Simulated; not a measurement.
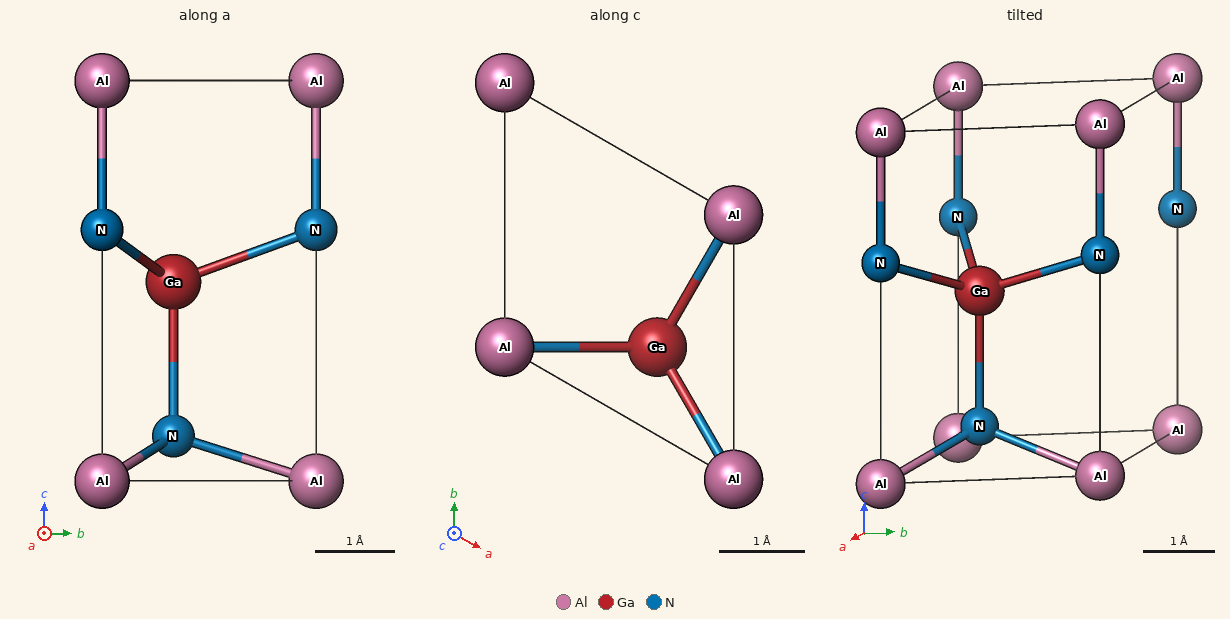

Ball-and-stick representation of a periodic structure, projected along the a axis, along the c axis and slightly off an axis. One conventional unit cell is framed, with atoms on its boundary repeated. Cell: a = 3.143 Å, b = 3.143 Å, c = 5.093 Å, α = 90.00°, β = 90.00°, γ = 120.00°.

- The solid is AlGaN2.
- Its lattice is primitive hexagonal, its space group P3m1 (No. 156).
- It has 4 atoms to the cell (1 Al, 1 Ga, 2 N).
- Al bonds to four N in a tetrahedral arrangement at about 1.9 Å. The neighbours of Ga are four N in a tetrahedral arrangement at about 1.9 Å. N takes two kinds of site: 1c with three Al and one Ga in a tetrahedral arrangement (about 1.9 Å to Al, 2.0 Å to Ga); 1a with three Ga and one Al in a tetrahedral arrangement (about 1.9 Å to Ga, 1.9 Å to Al).
- The bonds build a three-dimensional framework.

Origin of the cell: a structure listed in the Materials Project. This is the structure after a relaxation with the program, DFT r2SCAN, scalar-relativistic, plane waves, PAW.

Run time: a run of the r2SCAN cell relaxation behind this (4 atoms in its input) needed 38 s of wall time on one thread of Intel Xeon Platinum 8488C (Sapphire Rapids), with a peak memory of 0.54 GiB. The host was shared with other jobs. The program was a development build.
